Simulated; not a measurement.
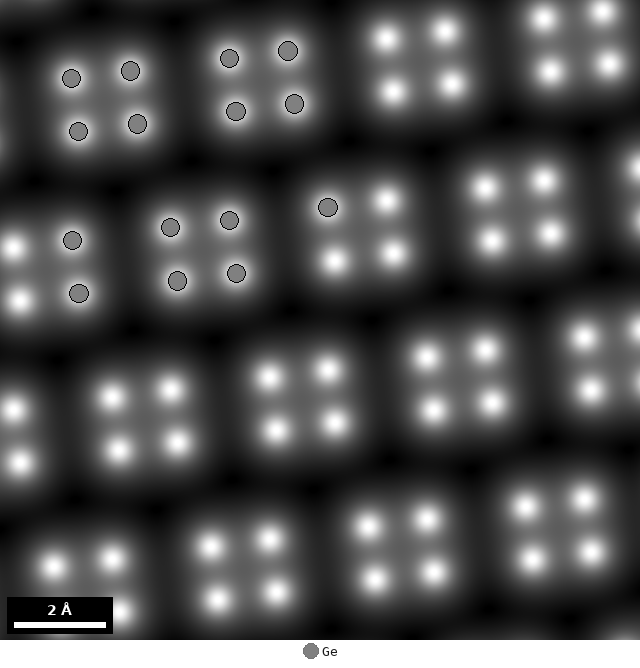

Projected-potential map of Ge (P6_3/mmc, No. 194) along [101]. Computed as the sum of neutral-atom potentials (tabulated electron scattering factors, B = 0.8 Å²) projected along the beam and smoothed by 0.25 Å; brighter is more positive. The display is stretched by a gamma of 0.6; percentages refer to the linear signal. Structure used: coordinates from a relaxation with DFT PBE, scalar-relativistic, plane waves, PAW.

Coloured dots in one corner mark the columns of the model.

> What can be read from this image?

The columns repeat on a centred rectangular net of 3.47 × 7.03 Å (plane group c2mm). All columns are alike (Ge). The shortest distance between visible columns is 1.17 Å in projection. Along the beam the structure repeats every 7.83 Å (by the cell; the image doesn't show it).

> What mean inner potential do neutral atoms give for this crystal?

About 15 V (the sum of the forward scattering factors over the cell volume; bonding usually lowers the true value).

Time and hardware: the PBE cell relaxation behind this (4 atoms in its input) needed 46 s on one thread (processor not recorded). The program was a development build.
